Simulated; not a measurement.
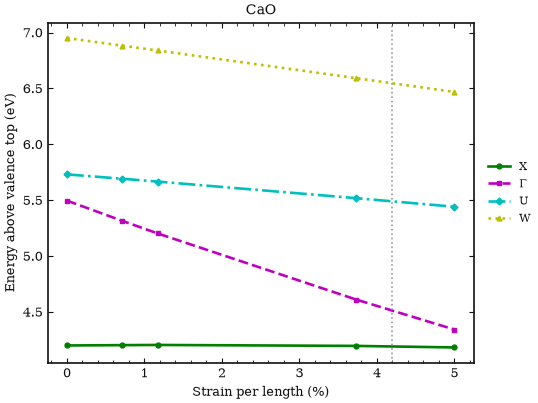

Lowest conduction level at each named k point, counted from the valence-band top at Γ. The names follow the standardised cell of this lattice; in reduced coordinates of the cell that was run, X is (0.5, 0, 0.5), U is (0.625, 0.25, 0.625) and W is (0.5, 0.25, 0.75). One run is left out (dotted line).

System: rocksalt CaO, space group Fm-3m, 2 atoms in the primitive cell, relaxed with r2SCAN; unstrained, cubic a = 4.795 Å. All lengths are scaled by the strain listed; symmetry fixes the atoms. Points keep the names and reduced coordinates of the unstrained primitive cell. Level of theory: r2SCAN, built-in PAW set, no spin polarisation, no spin-orbit coupling, 10×10×10 k mesh, 500 eV cutoff.

```
 strain  X (eV)  Γ (eV)  U (eV)  W (eV)
    0 %    4.20    5.50    5.73    6.95
+0.71 %    4.20    5.32    5.69    6.88
+1.17 %    4.20    5.20    5.67    6.84
+3.73 %    4.20    4.61    5.52    6.59
   +5 %    4.18    4.34    5.44    6.47
```

> Estimate the values at +4.19 %.

Fits through the other points give 4.19 eV at X (a straight line), 4.51 eV at Γ (a parabola), 5.49 eV at U (a straight line) and 6.55 eV at W (a straight line). The run itself gives 4.19, 4.51, 5.49 and 6.55 eV, within 0.01 eV of the estimates.

> Which of these conduction levels is lowest, and does that change?

The lowest is the one at X, over the whole range, so among these points the gap stays indirect.

The PAW data sets were made with another functional. LDA, GGA and most meta-GGA functionals understate gaps.

Timing: 6 timed runs behind this (r2SCAN single point; inputs of 2 atoms) took 0.93 to 1.8 s of wall time each (median 1.3 s), on 4 threads of various Arm Neoverse and Intel Xeon processors. Launch command: `dft run input.yaml --threads 4 --pin off --max-ram 5529MiB --backend cpu --events-out ev --progress --plain --runs-dir out`. The hosts were shared, and the program was a development build.
